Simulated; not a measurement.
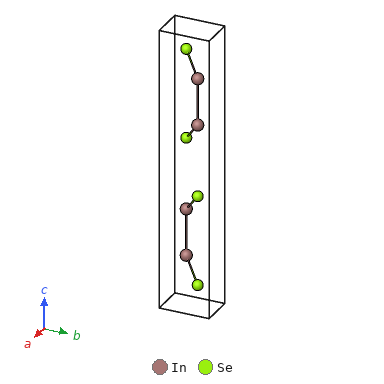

System: InSe, space group P6_3/mmc (No. 194). The picture shows the cell.

Structure:
```yaml
crystal:
  lattice:
    - [-4.03177, 0.00000, 0.00000]
    - [-2.01589, -3.49162, 0.00000]
    - [0.00000, 0.00000, 16.76237]
  atoms:
    - { symbol: In, position: [0.33333, 0.33333, 0.16666] }
    - { symbol: In, position: [0.66667, 0.66667, 0.66666] }
    - { symbol: In, position: [0.33333, 0.33333, 0.33334] }
    - { symbol: In, position: [0.66667, 0.66667, 0.83334] }
    - { symbol: Se, position: [0.33333, 0.33333, 0.58987] }
    - { symbol: Se, position: [0.66667, 0.66667, 0.08987] }
    - { symbol: Se, position: [0.33333, 0.33333, 0.91013] }
    - { symbol: Se, position: [0.66667, 0.66667, 0.41013] }
```

Calculation: rigid opening of a crystal across a plane by lengthening cell vector c along the normal, one cut a cell, unrelaxed, by plane-wave density functional theory with PAW datasets, free energies less that of the undisturbed cell; scalar-relativistic. Level: PBE with D3(BJ), no spin polarisation.

- wave cutoff: 420 eV
- k mesh: 9×9×2
- occupations: Gaussian
- smearing width: 0.03 eV
- k shift: (0, 0, 0) (mesh steps)
- start: relaxed
- height of the cut: 0 (fraction of cell vector c)

Predict the separation energy against opening. The opening takes the values −0.30, −0.15, 0.00, 0.25, 0.50, 0.75, 1.00, 1.50, 2.00, 3.00, 4.50, 6.00 Å.

The energy rises on both sides of the starting structure, which is therefore the lowest of these points. The separation energy is 32.0 mJ/m² at opening −0.30 Å and 290.7 mJ/m² at 6.00 Å; the lowest computed point is at opening 0.00 Å (0.0 mJ/m²). The greatest sampled traction is 1.32 GPa. The opening at greatest traction is 0.75 Å. The spacing at cut is 3.01 Å.

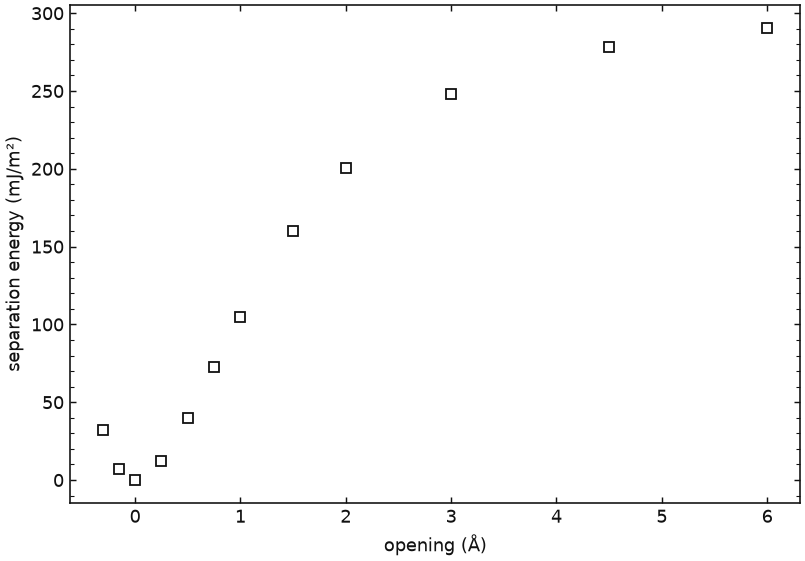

Note: odd k mesh can miss points on the zone edge.

Cost: 12 of the runs behind this (PBE+D3(BJ) single point; inputs of 8 atoms) took 9.8 to 25 s of wall time each (median 12 s), on 2 threads of Arm Neoverse V1. Launch command: `dft run input.yaml --threads 2 --pin off --max-ram 5120MiB --backend cpu --events-out ev --progress --plain --runs-dir out`. The hosts were shared with other jobs. The program was a development build.
